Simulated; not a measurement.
## Geometry relaxation, with input and output: Al2Ru

Al2Ru (C2/m, 6 atoms in the cell), computed with DFT r2SCAN, scalar-relativistic, plane waves, PAW, no spin polarisation.

The structure derives from a Materials Project entry. It belongs to a series of runs on one base structure; here: shear of c along a, cell held, atoms relaxed: +1.0 %.

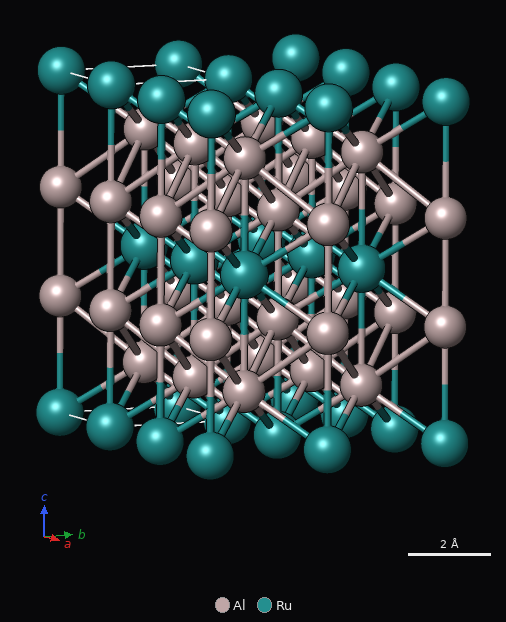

Fig. 1: The input geometry (ball-and-stick view of the cell of the calculation, repeated 3 × 2 × 1, seen at an oblique angle). An atom can appear more than once, as a periodic image.

### Input file
```yaml
crystal:
  lattice:
    - [3.1218205062, 0.0, 0.0]
    - [0.0, 3.1218205062, 0.0]
    - [0.0844498344, 0.0, 8.4449834362]
  atoms:
    - { symbol: Al, position: [0.5, 0.5, 0.1590940351] }
    - { symbol: Al, position: [0.0, 0.0, 0.3409059649] }
    - { symbol: Al, position: [0.0, 0.0, 0.6590940351] }
    - { symbol: Al, position: [0.5, 0.5, 0.8409059649] }
    - { symbol: Ru, position: [0.0, 0.0, 0.0] }
    - { symbol: Ru, position: [0.5, 0.5, 0.5] }
basis:
  ecutwfc: 500
kpoints:
  mp_grid: { grid: [12, 12, 4] }
hamiltonian:
  xc: r2scan
scf:
  occupations: { method: gaussian, width: 0.1 }
output:
  forces: true
  stress: true
  eigenvalues: true
  write_density: true
  write_potential: true
  elf: true
  volumetric_format: npy
relax:
  adjacent_minimum: "off"
  f_tol: 0.008
  max_steps: 40
```

Hardware: 1 thread of AMD EPYC (Zen 3), 189 GiB of memory available, shared host.

Command:
```bash
dft run input.yaml --threads 1 --pin off --max-ram 2560MiB --backend cpu --events-out ev --progress --plain --runs-dir out
```

### What the program printed
```
Warning: output.stress: scf.convergence.dr2_threshold = 6.4e-8 eV (the default of a walk held to its f_tol) is looser than the 6e-10 eV advised for a printed stress (1e-10 eV for each atom of the cell: 6). What an SCF threshold leaves in a stress goes as its square root, and in the free energy as the threshold itself, and one threshold admits the most on a small cell: of the crystals measured, under no hybrid functional and no lock of the moments, on runs that ended without the residual-converged pass, on stresses that held no estimate of that error, the worst erred by over 100 MPa in a component at 1e-7 eV an atom and by under 5 at 1e-10. Every solve of this run answers to scf.convergence.dr2_threshold, and the tensor of one is reported: a single SCF on the reported geometry and on this run's grids (its basis.xc_grid and basis.ecutrho_ratio typed), with scf.convergence.dr2_threshold at 6e-10 eV or tighter, prints it and tightens no other solve. Else set scf.convergence.dr2_threshold to 6e-10 eV or tighter. The threshold is an SCF's pass mark: one that does not reach it within its budget of iterations ends unconverged, or closes short of it on a stop that the run arms, and scf.convergence.dr2_threshold's page says what that costs each kind of run
Engine: dft, x86_64-unknown-linux-gnu
Pseudopotentials: kind: paw
Pseudopotential: Al, paw, valence charge 3, recommended cutoff 500 eV (meta_gga), Al.paw
Pseudopotential: Ru, paw, valence charge 16, recommended cutoff 500 eV (meta_gga), Ru.paw
Functional definition: r2SCAN
  parameter k0 = 0.174
  parameter k1 = 0.065
  parameter a1 = 4.9479
  exchange = r2scan_x(k0 = k0, k1 = k1, a1 = a1)
  correlation = r2scan_c
Crystal: 6 atoms, lattice volume = 82.303 Å³
Basis set: ecut = 500 eV, 2085 PW (Γ), exchange–correlation on 96×96×256 points (64 copies of the dense FFT grid, shifted against one another)
Bands: 28, of which v1, the nominal top of the filled ones, is band 22 counted from 1 (21 counted from 0)
Symmetry: 8 space group operations
Space group: C2/m (ITA 12), of the structure as read, at distance tolerance 4.3e-5 Å
k-points: 182 of 576
Non-local potential: Al, projectors of the file, l = 0: 2, l = 1: 2, l = 2: 1
Non-local potential: Ru, projectors of the file, l = 0: 3, l = 1: 2, l = 2: 2, l = 3: 1
PAW form: soft (Blöchl's): semilocal exchange-correlation on the pseudo side does not see the compensation charge
PAW frozen core: Al, regenerated for the run's functional (the file was generated under x = pbe(κ = 0.804, μ = 0.2195149727645171), c = pbe(β = 0.06672455060314922))
PAW frozen core: Ru, regenerated for the run's functional (the file was generated under x = pbe(κ = 0.804, μ = 0.2195149727645171), c = pbe(β = 0.06672455060314922))
PAW one-centre angular grid: Al, 302 points (default); XC on 160 Gauss nodes
PAW one-centre angular grid: Ru, 590 points (default); XC on 160 Gauss nodes
Initial density: superposition of atomic densities (neutral atoms: chi_scale 0, normalization atom), corrected by the library's trained network
Initial wavefunctions: pseudopotential atomic-orbital guess
Functional: x = r2scan, c = r2scan; τ floored in thin density (d = 2e-4 eV/Å³)
SCF iter   1: F=—  HF=-13947.498655 eV  |F-HF|=—  |Δ(HF+E_count)|=         —  Δρ=8.57e-3  dr2=3.31e-2  dr2_τ=7.25e-2  ethr=1.77e-3  ⟨swp⟩=6.8  Hψ=24011  notcnv=0
preconditioner: auto → Resta (q_TF=auto, 2.458 Å⁻¹)  ε∞=10.5  [insulator: Δε(μ)=0.168 eV  Ē_g=7.044 eV  σ=0.100 eV  W_gap=0.58  n_scr=18 (ndim 8)  ℏωp=21.7 eV  f_vac=0.000  D(μ)=0.26/eV (n_scr^D=2)  ε∞_Penn≈10.5]
SCF iter   2: F=—  HF=-13947.546192 eV  |F-HF|=—  |Δ(HF+E_count)|=   4.75e-2  Δρ=4.76e-3  dr2=1.26e-2  dr2_τ=3.28e-4  ethr=7.53e-5  ⟨swp⟩=2.0  Hψ=9928  notcnv=0  defer=264
SCF iter   3: F=—  HF=-13947.544014 eV  |F-HF|=—  |Δ(HF+E_count)|=   2.18e-3  Δρ=2.13e-3  dr2=4.55e-3  dr2_τ=6.75e-4  ethr=2.86e-5  ⟨swp⟩=2.2  Hψ=7478  notcnv=0  defer=264
SCF iter   4: F=—  HF=-13947.543220 eV  |F-HF|=—  |Δ(HF+E_count)|=   7.95e-4  Δρ=4.70e-4  dr2=1.01e-4  dr2_τ=1.50e-5  ethr=1.03e-5  ⟨swp⟩=2.4  Hψ=7637  notcnv=0  defer=264
SCF iter   5: F=—  HF=-13947.543206 eV  |F-HF|=—  |Δ(HF+E_count)|=   1.38e-5  Δρ=1.20e-4  dr2=1.21e-5  dr2_τ=6.33e-7  ethr=2.30e-7  ⟨swp⟩=2.6  Hψ=8844  notcnv=0  defer=264
SCF iter   6: F=-13947.543202 eV  HF=-13947.543202 eV  |F-HF|=6.79e-8  |Δ(HF+E_count)|=   3.47e-6  Δρ=2.23e-5  dr2=3.49e-7  dr2_τ=1.72e-8  ethr=3.64e-9  ⟨swp⟩=10.3  Hψ=36594  notcnv=0
the search or the solves at the SCF's close seem to have found levels that the self-consistency loop had missed (the run counts 1). By its estimate they hold under 1e-12 electrons; where the run keeps them, the occupations were computed again with them
SCF 1 converged in 6 iterations: F = -13947.543202 eV  dr2 = 3.49e-7
  greatest PAW one-centre occupation: 0.997 electrons in one spin orbital (limit 2), on the Ru atom at site 5 (counted from 0), in its partial waves of l = 1
relax step   1: F+E_penalty+E_count = -13947.54320238 eV  Δ(F+E_penalty+E_count) = +0.000e0 eV  max|allowed force component| = 5.409e-3 eV/Å  Δτ_max = 0.0000 Å  (6 SCF iters, dr2 threshold 1.60e-6 eV, accepted)
Initial density: handed on by an earlier stage of this run
Initial wavefunctions: those handed on with the density
iter 1 solved again at ethr=7.92e-10 eV; its pass at ethr=3.10e-3 eV (dr2=3.49e-7 eV) is discarded
SCF iter   1: F=—  HF=-13947.543202 eV  |F-HF|=—  |Δ(HF+E_count)|=         —  Δρ=2.23e-5  dr2=3.49e-7  dr2_τ=1.72e-8  ethr=7.92e-10  ⟨swp⟩=1.0  Hψ=14609  notcnv=0
preconditioner: auto → Resta (q_TF=auto, 2.458 Å⁻¹)  ε∞=10.5  [insulator: Δε(μ)=0.148 eV  Ē_g=7.044 eV  σ=0.100 eV  W_gap=0.50  n_scr=18 (ndim 8)  ℏωp=21.7 eV  f_vac=0.000  D(μ)=0.27/eV (n_scr^D=2)  ε∞_Penn≈10.5]
SCF iter   2: F=—  HF=-13947.543202 eV  |F-HF|=—  |Δ(HF+E_count)|=   1.49e-8  Δρ=1.40e-5  dr2=1.39e-7  dr2_τ=4.00e-9  ethr=7.92e-10  ⟨swp⟩=1.0  Hψ=4832  notcnv=0
SCF iter   3: F=-13947.543202 eV  HF=-13947.543202 eV  |F-HF|=2.39e-8  |Δ(HF+E_count)|=   2.33e-8  Δρ=5.43e-6  dr2=3.20e-8  dr2_τ=4.80e-9  ethr=1.45e-10  ⟨swp⟩=7.0  Hψ=27964  notcnv=0
SCF 2 converged in 3 iterations: F = -13947.543202 eV  dr2 = 3.20e-8
relax step   2: F+E_penalty+E_count = -13947.54320238 eV  Δ(F+E_penalty+E_count) = -5.875e-9 eV  max|allowed force component| = 5.383e-3 eV/Å  Δτ_max = 0.0000 Å  (3 SCF iters, accepted)
iter 1 solved again at ethr=7.28e-11 eV; its pass at ethr=3.10e-3 eV (dr2=3.20e-8 eV) is discarded
SCF iter   1: F=—  HF=-13947.543202 eV  |F-HF|=—  |Δ(HF+E_count)|=         —  Δρ=5.43e-6  dr2=3.20e-8  dr2_τ=4.80e-9  ethr=7.28e-11  ⟨swp⟩=1.0  Hψ=19950  notcnv=0
SCF iter   2: F=-13947.543202 eV  HF=-13947.543202 eV  |F-HF|=1.98e-9  |Δ(HF+E_count)|=   4.98e-9  Δρ=1.93e-6  dr2=3.64e-9  dr2_τ=1.12e-9  ethr=7.28e-11  ⟨swp⟩=7.0  Hψ=25832  notcnv=0
SCF 3 converged in 2 iterations: F = -13947.543202 eV  dr2 = 3.64e-9
```

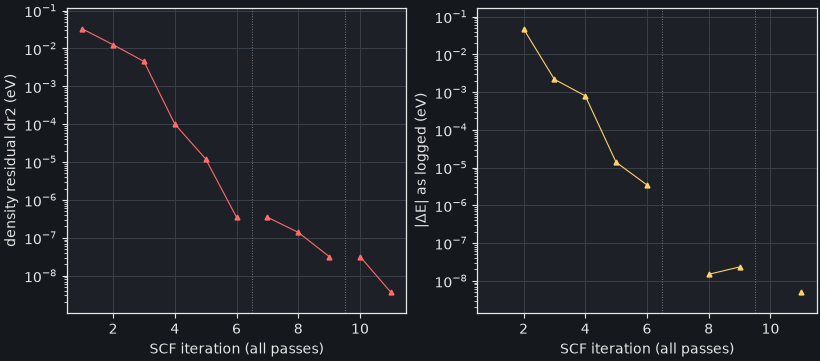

Fig. 2: Convergence of the self-consistent field: density residual dr2 and size of the energy change against the SCF iteration. Dotted lines part the SCF passes that the log prints in full.

```
SCF converged after 2 iterations
Free energy (F): -13947.543202 eV
Harris-Foulkes:  -13947.543202 eV  (|F-HF|=1.98e-9)
Internal energy: -13947.541851 eV  (E = F + TS)
E sigma→0 (E₀):  -13947.542527 eV
Entropy (-TS):   -0.001352 eV (-0.225 meV/atom)
Fermi energy:    14.130940 eV
--- Per-component energies (eV) ---
  E_band       = -323.133316
  E_kinetic    = 1133.419162
  E_local      = -4287.182251  (includes V_loc(G=0)·N_el)
  E_nonlocal   = 724.758945
  E_hartree    = 1601.173704
  E_xc         = -521.285589
  E_vxc        = -667.636368  (∫ρ·V_xc dr)
  E_paw        = -8851.961173  (= ΣΔE_a)
  E_vpaw       = -472.401473  (= ΣTr[D̂ρ^β])
  E_aug_tail   = 0.000172  (compensation charges beyond the density's cutoff)
  E_vtau       = 43.563757  (kinetic-family band-sum trace: ∫τ·v_τ [+ j·A + Jᵃ·Aᵃ] dr)
  E_ewald      = -3745.602478
  E_core_change = -0.862343  (= ΣΔE_core)
  E_smearing   = -0.001352  (= −TS)
  E_closure    = 0.000000  (closes the sum)
  Σ components = -13947.543202   (vs F -13947.543202, Δ=0.00e0)
--- Forces (eV/Å), atoms counted from 1 ---
  atom   1  Al     0.00410796     0.00000000    -0.00541982
  atom   2  Al    -0.00410796     0.00000000     0.00541982
  atom   3  Al     0.00410796     0.00000000    -0.00541982
  atom   4  Al    -0.00410796     0.00000000     0.00541982
  atom   5  Ru     0.00000000     0.00000000     0.00000000
  atom   6  Ru     0.00000000    -0.00000000    -0.00000000
  max |Σ_I F_I| component: 8.67e-19 eV/Å
--- Stress (GPa, compression-positive) ---
        0.003250       0.000000      -1.840534
        0.000000       0.022724       0.000000
       -1.840535       0.000000      -0.003957
  P = ⅓ Tr σ = 0.0073 GPa (0.073 kbar)
--- Band table (eV; the first three rows and the last of 182) ---
  k-point 0: bands = ["-60.7438", "-60.7438", "-29.9812", "-29.9811", "-29.9811", "-29.9810", "-29.9100", "-29.9073", "2.5187", "4.4489", "5.1606", "8.3243", "9.9622", "10.1459", "11.3239", "11.8952", "11.8964", "12.0013", "12.3420", "12.3423", "12.9300", "12.9560", "16.6104", "17.4403", "17.4417", "18.8241", "20.5305", "20.5308"]
  k-point 1: bands = ["-60.7438", "-60.7438", "-29.9812", "-29.9811", "-29.9811", "-29.9810", "-29.9096", "-29.9077", "2.6678", "3.7968", "5.9676", "7.9641", "9.9879", "10.1177", "11.3947", "11.8539", "11.9525", "11.9542", "12.2668", "12.2673", "12.9337", "12.9521", "17.1610", "17.6967", "17.6978", "19.0172", "19.4068", "19.4107"]
  k-point 2: bands = ["-60.7438", "-60.7438", "-29.9812", "-29.9812", "-29.9811", "-29.9811", "-29.9086", "-29.9086", "3.1060", "3.1060", "7.0644", "7.0644", "10.0516", "10.0516", "11.5917", "11.5917", "12.1009", "12.1009", "12.1018", "12.1018", "12.9429", "12.9429", "18.3865", "18.3865", "18.3974", "18.3974", "18.4927", "18.4927"]
  k-point 181: bands = ["-60.7243", "-60.7243", "-30.1085", "-30.1085", "-30.1083", "-30.1083", "-29.8787", "-29.8787", "7.2080", "7.2080", "9.0641", "9.0641", "9.0644", "9.0644", "10.5323", "10.5323", "12.1691", "12.1691", "12.1720", "12.1720", "13.5747", "13.5747", "14.4839", "14.4839", "15.5540", "15.5540", "17.6238", "17.6238"]
--- Relaxed structure (2 steps of the walk, 2 accepted, 0 SCFs on fresh bases) ---
  F+E_penalty+E_count = -13947.54320238 eV   max|allowed force component| = 5.383e-3 eV/Å
  atoms:
    - { symbol: Al, position: [0.49999999999999994, 0.49999999999999994, 0.15909403509999998] }
    - { symbol: Al, position: [0.0, 0.0, 0.34090596489999997] }
    - { symbol: Al, position: [-3.469446951953614e-18, 0.0, 0.6590940351] }
    - { symbol: Al, position: [0.5, 0.49999999999999994, 0.8409059648999999] }
    - { symbol: Ru, position: [0.0, 0.0, 0.0] }
    - { symbol: Ru, position: [0.49999999999999994, 0.49999999999999994, 0.49999999999999994] }
```

### Trajectory as extended XYZ (Å, eV, eV/Å), 2 frames, from step=1 to step=2
```
6
Lattice="3.1218 0.0000 0.0000 0.0000 3.1218 0.0000 0.0844 0.0000 8.4450" Properties=species:S:1:pos:R:3:forces:R:3 step=1 energy=-13947.54320
Al    1.5743    1.5609    1.3435    0.0041   0.0000  -0.0054
Al    0.0288    0.0000    2.8789   -0.0041   0.0000   0.0054
Al    0.0557    0.0000    5.5660    0.0041   0.0000  -0.0054
Al    1.6319    1.5609    7.1014   -0.0041   0.0000   0.0054
Ru    0.0000    0.0000    0.0000    0.0000   0.0000   0.0000
Ru    1.6031    1.5609    4.2225    0.0000   0.0000   0.0000
6
Lattice="3.1218 0.0000 0.0000 0.0000 3.1218 0.0000 0.0844 0.0000 8.4450" Properties=species:S:1:pos:R:3:forces:R:3 step=2 energy=-13947.54320
Al    1.5743    1.5609    1.3435    0.0041   0.0000  -0.0054
Al    0.0288    0.0000    2.8789   -0.0041   0.0000   0.0054
Al    0.0557    0.0000    5.5660    0.0041   0.0000  -0.0054
Al    1.6319    1.5609    7.1014   -0.0041   0.0000   0.0054
Ru    0.0000    0.0000    0.0000    0.0000   0.0000   0.0000
Ru    1.6031    1.5609    4.2225    0.0000   0.0000   0.0000
```

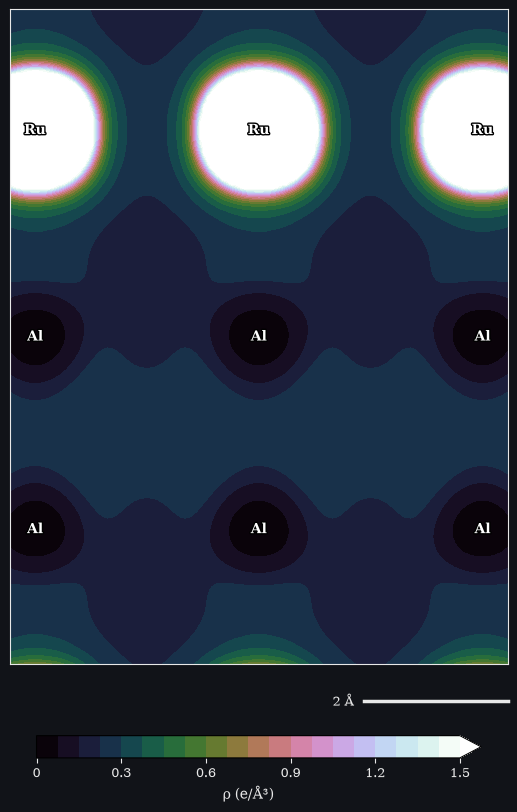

Fig. 3: Valence charge density (pseudo) on the (101̄) plane of the conventional cell. The section cuts through Al and Ru sites. Al–Al (2.69 Å): ρ at the midpoint is about 0.24 e/Å³. Al–Ru (2.88 Å): ρ is about 0.3 e/Å³ halfway. Away from the nuclei the density in this plane falls to 0.15 e/Å³ at its lowest. The plotted fields are those of the smooth pseudo-waves, so they aren't physical inside the PAW spheres.

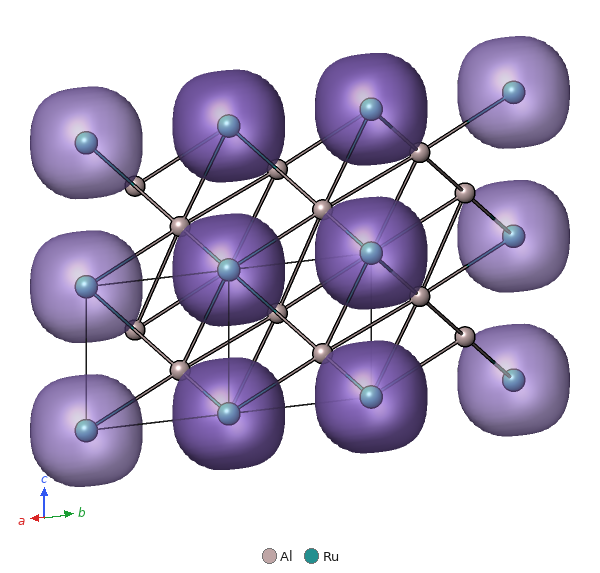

Fig. 4: Isosurface of the valence pseudo-density at 0.4 e/Å³ (purple), seen along [110]. Sticks mark near contacts. The outline is the cell set on symmetry axes. At this value the density breaks into separate islands; it holds about 65 % of the electrons treated as valence (semicore included). It is pinched off along the Al–Ru (2.58 Å), Al–Al (2.68 Å) and Al–Ru (2.88 Å) contacts. On the grid the lowest density along these lines, outside the cores, is 0.28 e/Å³ (Al–Ru, 2.58 Å), 0.22 e/Å³ (Al–Al, 2.68 Å) and 0.27 e/Å³ (Al–Ru, 2.88 Å).

### Key numbers

- outcome: converged
- space group (tolerance 0.01 Å): C2/m (12)
- electrons treated: 44
- free energy: −13947.5432 eV
- Fermi energy: 14.131 eV
- gap on the k-point mesh: none (metallic)
- pressure: 0.01 GPa
- final volume: 82.30 Å³
- largest force (length of the vector) at the end: 0.007 eV/Å
- final cell: a = 3.122 Å, b = 3.122 Å, c = 8.445 Å, α = 90.00°, β = 89.43°, γ = 90.00°
- wall time: 3.9 min
- peak memory: 0.99 GiB

The program warns: the SCF threshold is looser than advised for the printed stress.
